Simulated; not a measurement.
System: AgRh (space group P-6m2).

Calculation: plane-wave DFT, no spin polarisation; energies at scaled volumes of the given cell, shape and fractions fixed, counted from the fit's minimum, third-order Birch-Murnaghan fit. All runs: no spin polarisation.

```tsv
setting	value
occupations	Fermi–Dirac
smearing width	0.05 eV
potentials	built-in PAW
```

Settings that differ: PBE0: density cutoff 1680 eV, wave cutoff 420 eV, k mesh 6×6×4; r2SCAN: density cutoff 2000 eV, wave cutoff 500 eV, k mesh 11×11×6.

Describe the result: the pressure against volume, with one curve for each functional. The cases: PBE0; r2SCAN.

The fitted equilibrium volumes, smallest first, are PBE0 15.387, r2SCAN 15.400 Å³/atom. The fitted bulk moduli, smallest first, are PBE0 172.5, r2SCAN 174.9 GPa. For PBE0, the pressure falls from 3.40 GPa at volume 15.10 Å³/atom to −13.16 GPa at 17.03 Å³/atom, and changes sign near 15.39 Å³/atom. For r2SCAN, the pressure falls from 3.63 GPa at volume 15.10 Å³/atom to −13.33 GPa at 17.03 Å³/atom, and changes sign near 15.40 Å³/atom.

PBE0:
```
volume (Å³/atom)  pressure (GPa)
           15.10            3.40
           15.42           -0.39
           15.74           -3.69
           16.06           -6.58
           16.39           -9.09
           16.71          -11.27
           17.03          -13.16
```

r2SCAN:
```
volume (Å³/atom)  pressure (GPa)
           15.10            3.63
           15.42           -0.24
           15.74           -3.62
           16.06           -6.58
           16.39           -9.15
           16.71          -11.39
           17.03          -13.33
```

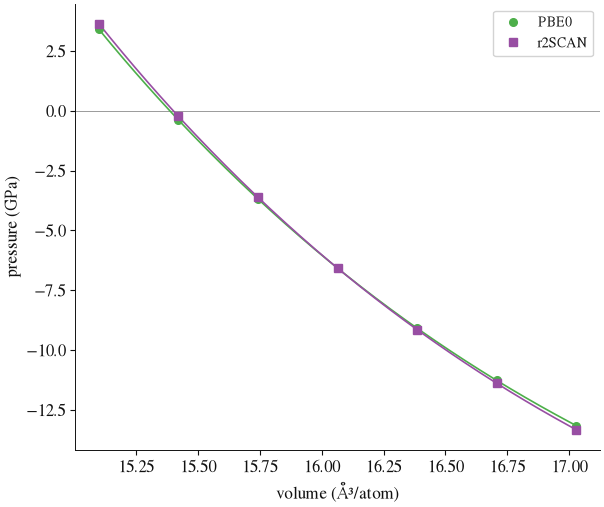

Note: coarse k mesh (PBE0); the atomic fractions, and in a volume scan the shape, are frozen while scaling, which makes layered, chain and framework solids too stiff.

Wall times with 2 atoms in the input: r2SCAN single point (7 runs), 7.6 to 8.2 s each; PBE0 single point (7 runs), 27 to 33 s each; r2SCAN equation of state, 56 s; PBE0 equation of state, 3.5 min. They ran on 2 threads of Arm Neoverse V2 or Intel Xeon at 2.5 GHz (Skylake/Cascade Lake). This isn't a like-for-like benchmark. The hosts were shared, and the program was a development build.
